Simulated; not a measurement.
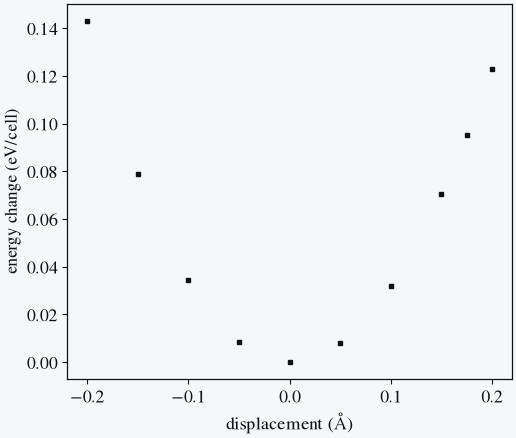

The figure shows the energy change against displacement for BaTiO₃, space group R3m (No. 160).

Starting cell:
```
CELL_PARAMETERS angstrom
2.86307 1.65299 2.35630
-2.86307 1.65299 2.35630
0.00000 -3.30599 2.35630
ATOMIC_POSITIONS crystal
Ba 0.00495 0.00495 0.00495
Ti 0.51919 0.51919 0.51919
O 0.48839 0.48839 0.97777
O 0.48839 0.97777 0.48839
O 0.97777 0.48839 0.48839
```

Method: one atom of a crystal moved along a line, all else fixed, by plane-wave density functional theory with PAW datasets, free energies less that of the undisturbed cell, pressure positive in compression; scalar-relativistic. Level: PBE, no spin polarisation.

- wave cutoff: 420 eV
- k mesh: 6×6×6
- occupations: Gaussian
- smearing width: 0.05 eV
- k shift: (0, 0, 0) (mesh steps)
- start: relaxed
- moved atom: 3
- direction: (0, 0, 1) (Cartesian unit vector)

From this curve and the settings, what does the calculation give for the force along the direction (sum over moved atoms), pressure and gap on the k mesh at the same points?

The force along the direction (sum over moved atoms) falls from 1.48 eV/Å at displacement −0.200 Å to −1.19 eV/Å at 0.200 Å, and changes sign near 0.000 Å. The pressure falls from 2.982 GPa at displacement −0.200 Å to −1.149 GPa at 0.200 Å, and changes sign near 0.001 Å. The gap on the k mesh stays open and runs from 2.795 eV at displacement −0.200 Å to 2.092 eV at 0.200 Å.

```
displacement (Å)  force along the direction (sum over moved atoms) (eV/Å)  pressure (GPa)  gap on the k mesh (eV)
          -0.200                                                     1.48           2.982                   2.795
          -0.150                                                     1.08           2.086                   2.763
          -0.100                                                     0.70           1.289                   2.730
          -0.050                                                     0.34           0.597                   2.694
           0.000                                                     0.00           0.014                   2.628
           0.050                                                    -0.32          -0.456                   2.500
           0.100                                                    -0.63          -0.808                   2.353
           0.150                                                    -0.91          -1.040                   2.213
           0.175                                                    -1.05          -1.110                   2.150
           0.200                                                    -1.19          -1.149                   2.092
```

Cost: 10 of the runs behind this (PBE single point; inputs of 5 atoms) needed 6.5 to 10 s of wall time each (median 10 s), on one thread of Arm Neoverse V2. Launch command: `dft run input.yaml --threads 1 --pin off --max-ram 2560MiB --backend cpu --events-out ev --progress --plain --runs-dir out`. The hosts were shared, and the program was a development build.
